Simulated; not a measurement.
## GW calculation of GaN (part 1 of 2)

GaN (P6₃mc, 4 atoms in the cell), computed with G0W0 on HSE06, plane waves, PAW, no spin polarisation (unnamed code).

The structure derives from an entry of the Crystallography Open Database. The geometry comes from this level: r2SCAN. It belongs to a series of runs on one base structure; here: starting point. Figures and captions count atoms from 1; the log counts them from 0 in places.

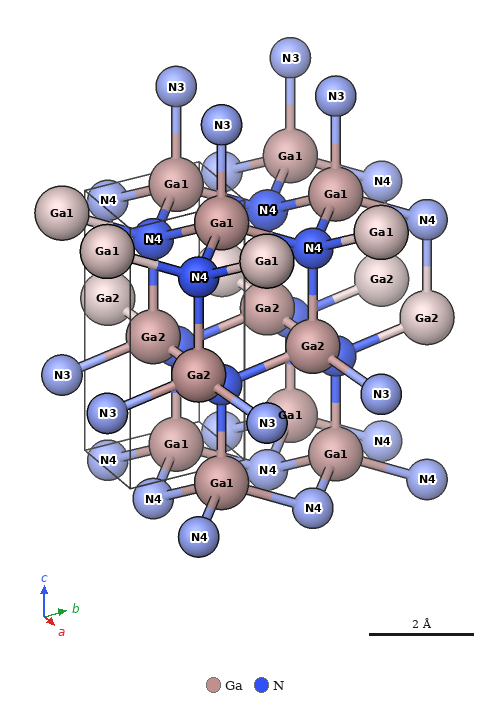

*The structure as given in the input (ball-and-stick view of the cell of the calculation, repeated 2 × 2 × 1, seen slightly off an axis; neighbours outside the cell are drawn fainter; atoms are numbered from 1 in the order of the input).*

Input file:
```yaml
crystal:
  lattice:
    - [3.1831495813, 0.0, 0.0]
    - [-1.5915747906, 2.7566884014, 0.0]
    - [0.0, 0.0, 5.1836255286]
  atoms:
    - { symbol: Ga, position: [0.3333333333, 0.6666666667, -0.0008868509] }
    - { symbol: Ga, position: [0.6666666667, 0.3333333333, 0.4991131491] }
    - { symbol: "N", position: [0.3333333333, 0.6666666667, 0.3758868509] }
    - { symbol: "N", position: [0.6666666667, 0.3333333333, 0.8758868509] }
kpoints:
  mp_grid: { grid: [6, 6, 4] }
hamiltonian:
  xc: hse06
scf:
  occupations: { method: fixed }
gw:
  n_empty_bands: 171
  ecut_chi: 140
  qp_bands: [v2, c2]
  qp_kpoints: band_edges
  screening: { model: contour_deformation }
```

Command:
```bash
dft run input.yaml --threads 4 --pin off --max-ram 5529MiB --backend cpu --events-out ev --progress --plain --runs-dir out
```

What the program printed:
```
Engine: dft, aarch64-unknown-linux-gnu
Pseudopotentials: kind: paw
Pseudopotential: Ga, paw, valence charge 13, recommended cutoff 420 eV (normal), Ga.paw
Pseudopotential: N, paw, valence charge 5, recommended cutoff 420 eV (normal), N.paw
Functional definition: HSE06
  parameter a = 0.25
  parameter omega = 0.11/bohr
  exchange = pbe_x - a*pbe_x_sr(omega) + a*exact_x_sr(omega)
  correlation = pbe_c
davidson cushion auto → on  (no smearing: the cushion is to keep the highest requested band from converging to the state above it; pin scf.eigensolver.cushion to override)
Crystal: 4 atoms, lattice volume = 45.486 Å³
Basis set: ecut = 420 eV, 893 PW (Γ)
Bands: 22, of which v1, the nominal top of the filled ones, is band 18 counted from 1 (17 counted from 0)
Symmetry: 12 space group operations
Space group: P63mc (ITA 186), of the structure as read, at distance tolerance 3.6e-5 Å
k-points: 21 of 144 (time reversal used)
Non-local potential: Ga, projectors of the file, l = 0: 2, l = 1: 2, l = 2: 3, l = 3: 1
Non-local potential: N, projectors of the file, l = 0: 2, l = 1: 2, l = 2: 1
PAW form: soft (Blöchl's): semilocal exchange-correlation on the pseudo side does not see the compensation charge
PAW frozen core: Ga, regenerated for the run's functional, and the local potential with it (the file was generated under x = pbe(κ = 0.804, μ = 0.2195149727645171), c = pbe(β = 0.06672455060314922))
PAW frozen core: N, regenerated for the run's functional, and the local potential with it (the file was generated under x = pbe(κ = 0.804, μ = 0.2195149727645171), c = pbe(β = 0.06672455060314922))
PAW one-centre angular grid: Ga, 590 points (default); XC on 64 Gauss nodes
PAW one-centre angular grid: N, 110 points (default); XC on 64 Gauss nodes
Initial density: superposition of atomic densities (neutral atoms: chi_scale 0, normalization atom), corrected by the library's trained network
Initial wavefunctions: pseudopotential atomic-orbital guess
Functional: x = pbe(κ = 0.804, μ = 0.2195149727645171), c = pbe(β = 0.06672455060314922), warm-up for x = pbe(κ = 0.804, μ = 0.2195149727645171) + 0.25 (exact − pbe) at short range (hse, ω = 0.20786987370883472 Å⁻¹), c = pbe(β = 0.06672455060314922); HSE06 as pw.x's `hse` composes it (authors' and Libxc's form: `xc: wpbeh`)
SCF iter   1: F=—  HF=-8335.812121 eV  |F-HF|=—  |Δ(HF+E_count)|=         —  Δρ=9.15e-4  dr2=2.17e-4  ethr=1.77e-3  ⟨swp⟩=2.0  Hψ=3170  notcnv=0
preconditioner: auto → none  [insulator: Δε(μ)=1.928 eV  Ē_g=16.616 eV  n_scr=22 (ndim 8)  ℏωp=33.0 eV  f_vac=0.009]
SCF iter   2: F=-8335.812498 eV  HF=-8335.812437 eV  |F-HF|=6.13e-5  |Δ(HF+E_count)|=   3.16e-4  Δρ=4.45e-4  dr2=5.48e-5  ethr=6.02e-7  ⟨swp⟩=5.0  Hψ=1871  notcnv=0
SCF 1 stopped early in 2 iterations: F = -8335.812498 eV  dr2 = 5.48e-5
  greatest PAW one-centre occupation: 0.995 electrons in one spin orbital (limit 2), on the Ga atom at site 0 (counted from 0), in its partial waves of l = 2
Initial density: handed on by an earlier stage of this run
Initial wavefunctions: those handed on with the density
Functional: x = pbe(κ = 0.804, μ = 0.2195149727645171) + 0.25 (exact − pbe) at short range (hse, ω = 0.20786987370883472 Å⁻¹), c = pbe(β = 0.06672455060314922); HSE06 as pw.x's `hse` composes it (authors' and Libxc's form: `xc: wpbeh`)
Exchange kernel: α = 0.2500, screened, ω = 0.2079 Å⁻¹, Wigner–Seitz truncation, v(0) = 1044.1396 eV·Å³, q-mesh 6×6×4, nearest image of the exchange supercell L = 19.10 Å, pair-density grid 18×18×30, without the augmentation charges, whose exchange is taken in its separable form by FFT convolution over the k-point mesh (sized by the pseudopotential files, 20×20×36 at the most), smooth part of the exact exchange by density-matrix convolution
Frozen-core exchange: fock
SCF iter   1: F=—  HF=-8336.831047 eV  |F-HF|=—  |Δ(HF+E_count)|=         —  Δρ=1.75e-2  dr2=5.48e-2  ethr=1.52e-6  ⟨swp⟩=7.6  Hψ=2558  notcnv=0
preconditioner: auto → none  [insulator: Δε(μ)=3.151 eV  Ē_g=19.717 eV  n_scr=22 (ndim 8)  ℏωp=33.0 eV  f_vac=0.009]
SCF iter   2: F=—  HF=-8336.804523 eV  |F-HF|=—  |Δ(HF+E_count)|=   2.65e-2  Δρ=4.31e-3  dr2=5.68e-3  ethr=1.52e-6  ⟨swp⟩=4.0  Hψ=1953  notcnv=0
SCF iter   3: F=—  HF=-8336.820428 eV  |F-HF|=—  |Δ(HF+E_count)|=   1.59e-2  Δρ=4.34e-3  dr2=3.15e-3  ethr=1.52e-6  ⟨swp⟩=4.0  Hψ=1944  notcnv=0
SCF iter   4: F=—  HF=-8336.819944 eV  |F-HF|=—  |Δ(HF+E_count)|=   4.83e-4  Δρ=1.47e-3  dr2=5.02e-4  ethr=1.52e-6  ⟨swp⟩=3.0  Hψ=1361  notcnv=0
SCF iter   5: F=—  HF=-8336.819947 eV  |F-HF|=—  |Δ(HF+E_count)|=   2.85e-6  Δρ=3.94e-4  dr2=8.66e-5  ethr=8.93e-7  ⟨swp⟩=3.0  Hψ=1210  notcnv=0
SCF iter   6: F=-8336.820213 eV  HF=-8336.820237 eV  |F-HF|=2.44e-5  |Δ(HF+E_count)|=   2.90e-4  Δρ=2.78e-4  dr2=1.49e-5  ethr=1.75e-7  ⟨swp⟩=4.0  Hψ=1620  notcnv=0
SCF 2 stopped early in 6 iterations: F = -8336.820213 eV  dr2 = 1.49e-5
  greatest PAW one-centre occupation: 0.996 electrons in one spin orbital (limit 2), on the Ga atom at site 1 (counted from 0), in its partial waves of l = 2
hybrid outer 1: dexx = +1.829e-2 eV, tail = 1.19e-4 eV
Exchange kernel: α = 0.2500, screened, ω = 0.2079 Å⁻¹, Wigner–Seitz truncation, v(0) = 1044.1396 eV·Å³, q-mesh 6×6×4, nearest image of the exchange supercell L = 19.10 Å, pair-density grid 18×18×30, without the augmentation charges, whose exchange is taken in its separable form by FFT convolution over the k-point mesh (sized by the pseudopotential files, 20×20×36 at the most), smooth part of the exact exchange by density-matrix convolution
Frozen-core exchange: fock
SCF iter   1: F=—  HF=-8336.819609 eV  |F-HF|=—  |Δ(HF+E_count)|=         —  Δρ=1.09e-4  dr2=6.38e-6  ethr=1.65e-6  ⟨swp⟩=3.0  Hψ=1091  notcnv=0
preconditioner: auto → none  [insulator: Δε(μ)=3.198 eV  Ē_g=19.553 eV  n_scr=22 (ndim 8)  ℏωp=33.0 eV  f_vac=0.012]
iter 2 solved again at ethr=1.23e-10 eV; its pass at ethr=1.68e-8 eV (dr2=4.43e-8 eV) is discarded
SCF iter   2: F=—  HF=-8336.819612 eV  |F-HF|=—  |Δ(HF+E_count)|=   2.82e-6  Δρ=1.59e-5  dr2=3.01e-7  ethr=1.23e-10  ⟨swp⟩=3.2  Hψ=2913  notcnv=0
SCF iter   3: F=—  HF=-8336.819614 eV  |F-HF|=—  |Δ(HF+E_count)|=   2.72e-6  Δρ=3.28e-5  dr2=4.01e-7  ethr=1.23e-10  ⟨swp⟩=4.4  Hψ=1959  notcnv=0  defer=2
SCF iter   4: F=—  HF=-8336.819614 eV  |F-HF|=—  |Δ(HF+E_count)|=   7.13e-8  Δρ=8.05e-6  dr2=1.96e-8  ethr=1.23e-10  ⟨swp⟩=4.0  Hψ=1694  notcnv=0
SCF iter   5: F=-8336.819614 eV  HF=-8336.819614 eV  |F-HF|=9.37e-9  |Δ(HF+E_count)|=   9.40e-9  Δρ=2.56e-6  dr2=8.15e-9  ethr=3.79e-11  ⟨swp⟩=3.0  Hψ=1417  notcnv=0
SCF 3 converged in 5 iterations: F = -8336.819614 eV  dr2 = 8.15e-9
  greatest PAW one-centre occupation: 0.996 electrons in one spin orbital (limit 2), on the Ga atom at site 0 (counted from 0), in its partial waves of l = 2
```

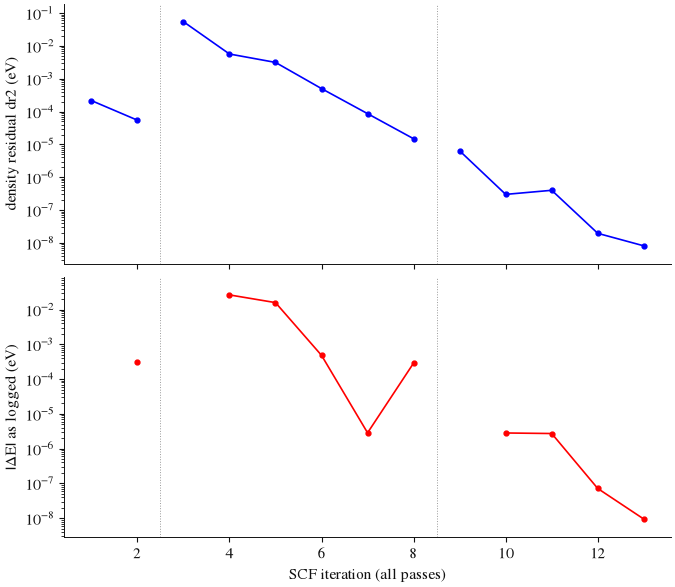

*Convergence of the self-consistent field: density residual dr2 and size of the energy change against the SCF iteration. The run starts with a semilocal functional; after that each stretch between dotted lines is one SCF of the hybrid functional between two exact rebuilds of the exchange operator by the outer loop. Early passes are stopped at a loose threshold.*

The passes take 2, 6 and 5 iterations.

```
hybrid outer 2: dexx = +2.569e-6 eV, tail = 8.07e-8 eV, Δε = 7.84e-3 eV (about 2.56e-4 eV left of the loop's levels)
NSCF: frozen V_eff on 21 k-points
Exchange-term sweep: 0 of 21 (spin, k) points
Exchange-term sweep: 2 of 21 (spin, k) points
Exchange-term sweep: 3 of 21 (spin, k) points
Exchange-term sweep: 4 of 21 (spin, k) points
Exchange-term sweep: 5 of 21 (spin, k) points
Exchange-term sweep: 6 of 21 (spin, k) points
Exchange-term sweep: 7 of 21 (spin, k) points
Exchange-term sweep: 8 of 21 (spin, k) points
Exchange-term sweep: 9 of 21 (spin, k) points
Exchange-term sweep: 10 of 21 (spin, k) points
Exchange-term sweep: 11 of 21 (spin, k) points
Exchange-term sweep: 12 of 21 (spin, k) points
Exchange-term sweep: 13 of 21 (spin, k) points
Exchange-term sweep: 14 of 21 (spin, k) points
Exchange-term sweep: 15 of 21 (spin, k) points
Exchange-term sweep: 16 of 21 (spin, k) points
Exchange-term sweep: 17 of 21 (spin, k) points
Exchange-term sweep: 18 of 21 (spin, k) points
Exchange-term sweep: 19 of 21 (spin, k) points
Exchange-term sweep: 20 of 21 (spin, k) points
Exchange-term sweep: 21 of 21 (spin, k) points
G₀W₀ screening: q 1/21
G₀W₀ screening: q 2/21 (q-point 17)
G₀W₀ screening: q 3/21 (q-point 5)
G₀W₀ screening: q 4/21 (q-point 8)
G₀W₀ screening: q 5/21 (q-point 14)
G₀W₀ screening: q 6/21 (q-point 16)
G₀W₀ screening: q 7/21 (q-point 18)
G₀W₀ screening: q 8/21 (q-point 4)
G₀W₀ screening: q 9/21 (q-point 6)
G₀W₀ screening: q 10/21 (q-point 7)
G₀W₀ screening: q 11/21 (q-point 9)
G₀W₀ screening: q 12/21 (q-point 11)
G₀W₀ screening: q 13/21
G₀W₀ screening: q 14/21 (q-point 15)
G₀W₀ screening: q 15/21 (q-point 20)
G₀W₀ screening: q 16/21 (q-point 10)
G₀W₀ screening: q 17/21 (q-point 12)
G₀W₀ screening: q 18/21 (q-point 2)
G₀W₀ screening: q 19/21
G₀W₀ screening: q 20/21 (q-point 21)
G₀W₀ screening: q 21/21 (q-point 3)
G₀W₀ self-energy: k 1/15
G₀W₀ self-energy: k 2/15
G₀W₀ self-energy: k 3/15
G₀W₀ self-energy: k 4/15
G₀W₀ self-energy: k 5/15
G₀W₀ self-energy: k 6/15
G₀W₀ self-energy: k 7/15
G₀W₀ self-energy: k 8/15
G₀W₀ self-energy: k 9/15
G₀W₀ self-energy: k 10/15
G₀W₀ self-energy: k 11/15
G₀W₀ self-energy: k 12/15
G₀W₀ self-energy: k 13/15
G₀W₀ self-energy: k 14/15
G₀W₀ self-energy: k 15/15
hybrid SCF converged: 2 outer / 11 inner (+2 warm-up), last move |dexx| = 2.57e-6 eV, tail = 8.07e-8 eV
Stability not checked: this state was not tested for a lower state beside it, because the functional holds exact exchange (a hybrid, or Hartree-Fock), whose exchange loop this test does not read (fock_operator; see scf.lower_state_search)
Free energy (F): -8336.819614 eV
Frozen-core exchange: fock
Harris-Foulkes:  -8336.819614 eV  (|F-HF|=9.37e-9)
Internal energy: -8336.819614 eV  (E = F + TS)
E sigma→0 (E₀):  -8336.819614 eV
Fermi energy:    8.930746 eV
--- Per-component energies (eV) ---
  E_band       = -90.178586
  E_kinetic    = 493.883111
  E_local      = -3904.330047  (includes V_loc(G=0)·N_el)
  E_nonlocal   = 949.746493
  E_hartree    = 1804.796244
  E_xc         = -207.235563
  E_vxc        = -214.432062  (∫ρ·V_xc dr)
  E_exx        = -124.058678  (= α·E_x^exact, valence–valence)
  E_paw        = -4171.669310  (= ΣΔE_a)
  E_vpaw       = -776.520544  (= ΣTr[D̂ρ^β])
  E_aug_tail   = 0.000118  (compensation charges beyond the density's cutoff)
  E_ewald      = -3178.132179
  E_core_change = 0.180199  (= ΣΔE_core)
  E_smearing   = -0.000000  (= −TS)
  E_closure    = -0.000000  (closes the sum)
  Σ components = -8336.819614   (vs F -8336.819614, Δ=-1.82e-12)
--- Band table (eV; the first three rows and the last of 21) ---
```

Cost: the unnamed-code run behind this (4 atoms in its input) took 4.8 min (wall time) on 4 threads of Arm Neoverse N1, with a peak memory of 1.3 GiB. The host was shared with other jobs. The unnamed code was a development build.
